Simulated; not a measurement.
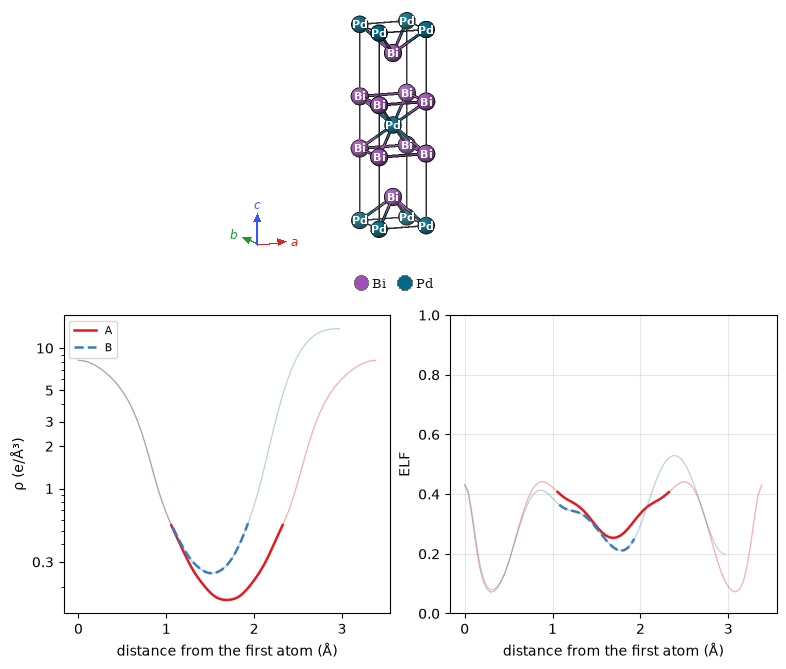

Bi2Pd. Valence electron density and electron localisation function along straight lines between neighbouring atoms. Thin, pale parts lie inside the atomic spheres. The structure is drawn too.

Space group I4/mmm; started from the Bi2Pd prototype.

Method: DFT r2SCAN, scalar-relativistic, plane waves, PAW.

In a PAW calculation such maps are meaningful between the atoms, not at the nuclei.

Question: Which curve belongs to which contact (Bi–Bi and Bi–Pd)? The first atom named is at distance zero.

Answer: Curve A: Bi–Bi (3.38 Å): ρ at the midpoint is about 0.16 e/Å³; the ELF is about 0.25 at the midpoint (no shared electron pair shows on this line). Curve B: Bi–Pd (2.97 Å): the density is about 0.25 e/Å³ at the midpoint; the ELF is about 0.30 at the midpoint (no localised pair shows between them).

Run time: the r2SCAN single point behind this (3 atoms in its input) took 94 s of wall time on 4 threads of Arm Neoverse V1, with a peak memory of 1.8 GiB. The host was shared, and the program was a development build.
